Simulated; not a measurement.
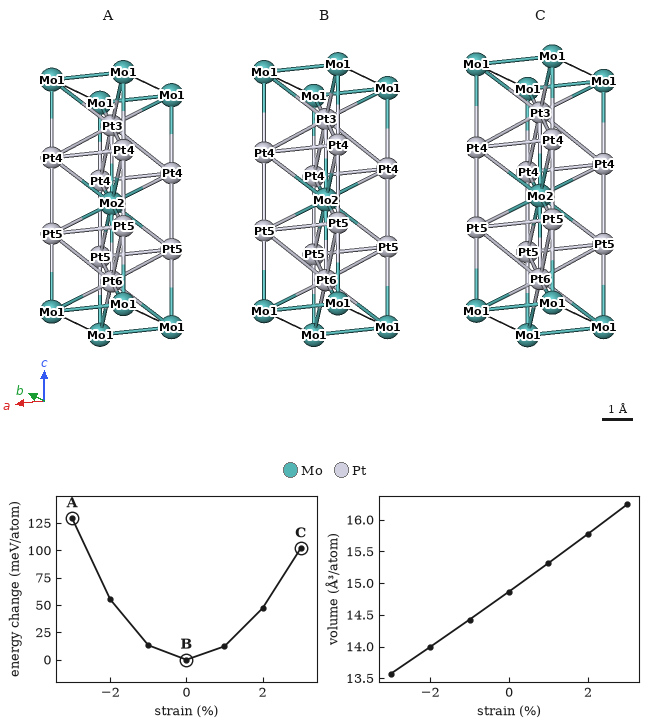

Members of a series of calculations on crystalline MoPt$_{2}$ (set up in Immm), marked on the first curve. A ball-and-stick model of the cell of the calculation, seen from a free direction.

These are results of DFT PBEsol, scalar-relativistic, plane waves, PAW, not measurements. Settings: plane-wave cutoff 420 eV; k-point mesh 14 × 10 × 6; occupations gaussian; smearing width 0.1 eV; no spin polarisation.

> Which kind of strain is it, and how does the structure respond?

Equal strain along all axes, cell held, atoms relaxed. A (strain −3.0 %): energy change 129 meV/atom, volume 13.57 Å³ per atom. B (strain 0.0 %): energy change 0.0 meV/atom, volume 14.87 Å³ per atom. C (strain 3.0 %): energy change 102 meV/atom, volume 16.25 Å³ per atom. The rest compares A with C. The drawn cell changes as follows: a 2.662 → 2.827 Å (+6.2 %), b 3.815 → 4.051 Å (+6.2 %), c 8.015 → 8.511 Å (+6.2 %); the volume changes by +19.7 %. Some distances before and after: Pt–Pt 2.703 → 2.886 Å, Mo–Pt 2.693 → 2.874 Å, Pt–Pt 2.662 → 2.827 Å.

Wall time of the runs with 6 atoms in the input, where recorded: PBEsol single point, 40 s; PBEsol relaxation (6 runs), 2.7 to 4 min each. They ran on one thread of Arm Neoverse V2. The times give a sense of scale, and aren't a controlled comparison. The hosts were shared, and the program was a development build.
